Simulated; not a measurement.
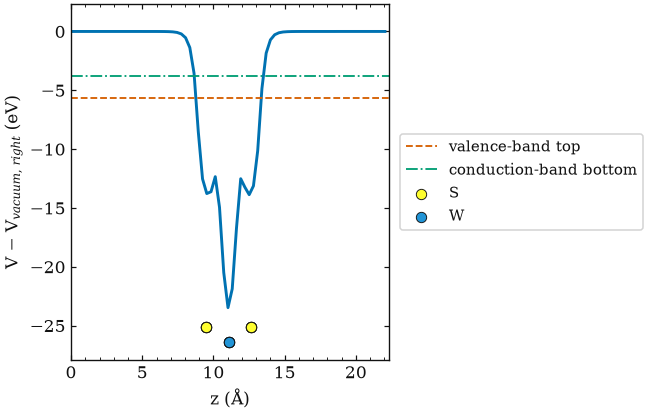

What does the plot show?

Plane-averaged electrostatic potential energy of an electron across the slab; circles at the bottom mark the heights of the atoms. System: a (001) slab cut from WS2 (R3m), ended by S planes, 12 atoms in the cell, the slab at its places in the relaxed adsorbed structure. Computed with an electronic-structure code: DFT PBE+D3(BJ), scalar-relativistic, plane waves, PAW, no spin polarisation, 3×3×1 k mesh, 420 eV cutoff, Gaussian smearing of 0.05 eV.

From the vacuum level at the right face the ionisation potential is 5.68 eV and the electron affinity 3.76 eV; the left face gives the same. The slab's gap, their difference before rounding, is 1.93 eV. The two vacuum levels agree, so the slab has no net dipole along its normal. The outermost atoms are 3.2 Å apart, which leaves 19.2 Å of vacuum in a cell 22.3 Å high.

Spin-orbit coupling is left out, which matters for W.

Cost: a run of the PBE+D3(BJ) single point behind this (12 atoms in its input) took 20 s (wall time) on 2 threads of Arm Neoverse V1, with a peak memory of 0.99 GiB. The host was shared, and the program was a development build.
